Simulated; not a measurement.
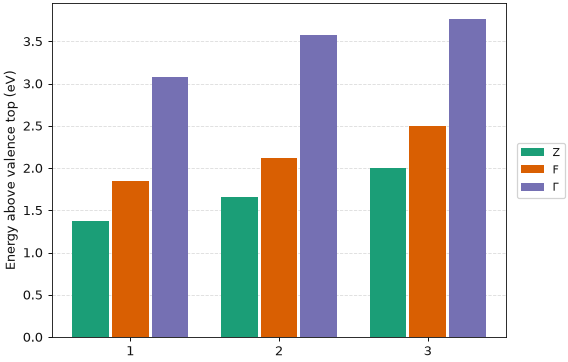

Lowest conduction level at each named k point, counted from the valence-band top at Z, by several methods on one cell of CsGeBr3, space group R3m (No. 160), 5 atoms in the primitive cell, relaxed with r2SCAN; a = 7.958 Å, c = 10.176 Å (hexagonal axes). All runs are without spin-orbit coupling and carry no moments. The names follow the standardised cell of this lattice; in reduced coordinates of the cell that was run, Z is (0.5, 0.5, 0.5) and F is (0.5, 0, 0.5).

**Which column is which method? They are r2SCAN, PBE and HSE06.**

1 is PBE; 2 is r2SCAN; 3 is HSE06.

| method | program | Z (eV) | F (eV) | Γ (eV) |
| --- | --- | --- | --- | --- |
| PBE | unnamed code | 1.37 | 1.85 | 3.08 |
| r2SCAN | unnamed code | 1.66 | 2.12 | 3.57 |
| HSE06 | unnamed code | 2.00 | 2.50 | 3.76 |

**Does HSE06 shift these levels rigidly from PBE?**

The shifts are +0.63 eV at Z, +0.65 eV at F and +0.68 eV at Γ, and at points that aren't plotted +0.68 eV (L): over the named points that both runs hold, a spread of 0.05 eV on a mean of 0.66 eV, so one shift describes them well.

Settings. PBE: built-in PAW set, 4×4×4 k mesh, 420 eV cutoff, Fermi-Dirac smearing of 0.02 eV. r2SCAN: built-in PAW set, 4×4×4 k mesh, 500 eV cutoff, fixed occupations. HSE06: built-in PAW set, 4×4×4 k mesh, 420 eV cutoff, fixed occupations.

Spin-orbit coupling is left out, which matters for Br and Ge. The cell comes from a database of computed structures, and whether it is the stable form of this composition wasn't checked. LDA, GGA and most meta-GGA functionals understate gaps. r2SCAN and HSE06: the PAW data sets were made with another functional. The names follow the standardised cell of this lattice; in reduced coordinates of the cell that was run, L is (0.5, 0, 0).

Wall-clock times with 5 atoms in the input: PBE single point, 4 s; r2SCAN single point, 11 s; HSE06 single point, 4.8 min. They ran on 4 threads of AMD EPYC 7R43 (Zen 3). Launch command: `dft run input.yaml --threads 4 --pin off --max-ram 4608MiB --backend cpu --events-out ev --progress --plain --runs-dir out`. The times give a sense of scale, and aren't a controlled comparison. The hosts were shared with other jobs. The program was a development build.
